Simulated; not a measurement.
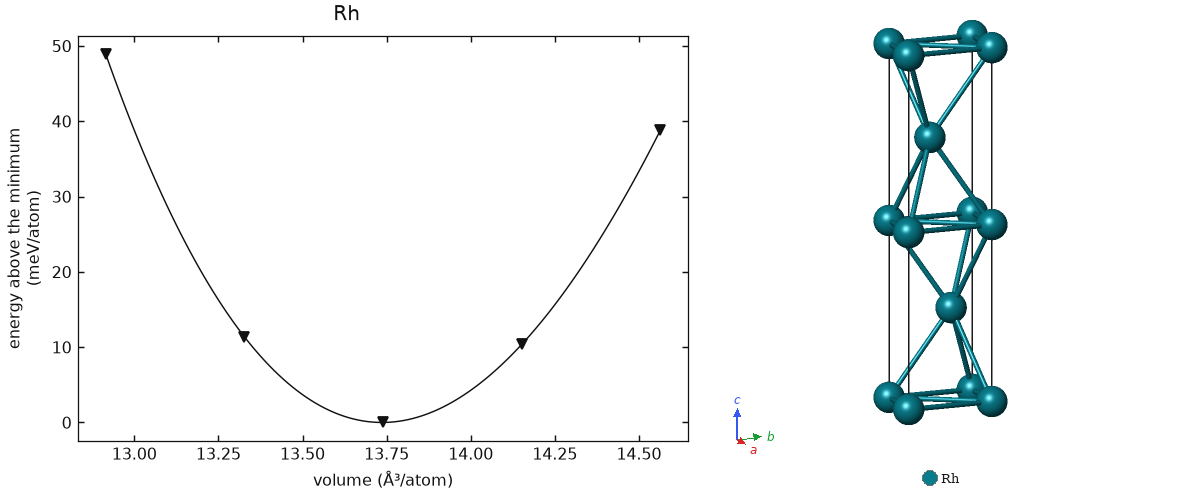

The plot gives the computed energy above the minimum against volume for Rh, space group P6_3/mmc (No. 194). The conventional cell is drawn beside the plot.

Structure:
```
Rh
1.0
     2.68885    0.00000    0.00000
    -1.34442    2.32861    0.00000
     0.00000    0.00000    8.77740
Rh
4
Direct
  0.00000 0.00000 0.00000
  0.33333 0.66667 0.25000
  0.00000 0.00000 0.50000
  0.66667 0.33333 0.75000
```

How it was computed, with an electronic-structure code: third-order Birch-Murnaghan fit to density functional energies at scaled volumes of the given relaxed cell, shape and atoms relaxed at each volume (as far as symmetry leaves them free); energies count from the fitted minimum; plane waves with PAW datasets, Γ-centred k mesh. Level: r2SCAN, no spin polarisation.

wave cutoff 500 eV; k mesh 18×18×6; occupations Gaussian; smearing width 0.1 eV.

From this curve and the settings, what does the calculation give for the pressure at the same points?

The pressure falls from 20.37 GPa at volume 12.915 Å³/atom to −14.08 GPa at 14.564 Å³/atom, and changes sign near 13.74 Å³/atom.

```tsv
volume (Å³/atom)	pressure (GPa)
12.915	20.37
13.327	9.25
13.739	-0.01
14.152	-7.70
14.564	-14.08
```

Wall-clock times with 4 atoms in the input, where recorded: r2SCAN fixed-volume relaxation (4 runs), 32 to 38 s each; r2SCAN cell relaxation, 73 s. They ran on one thread of Intel Xeon 6975P-C (Granite Rapids). Each time covers all that its run computed. The hosts were shared, so the times are rough. The program was a development build.
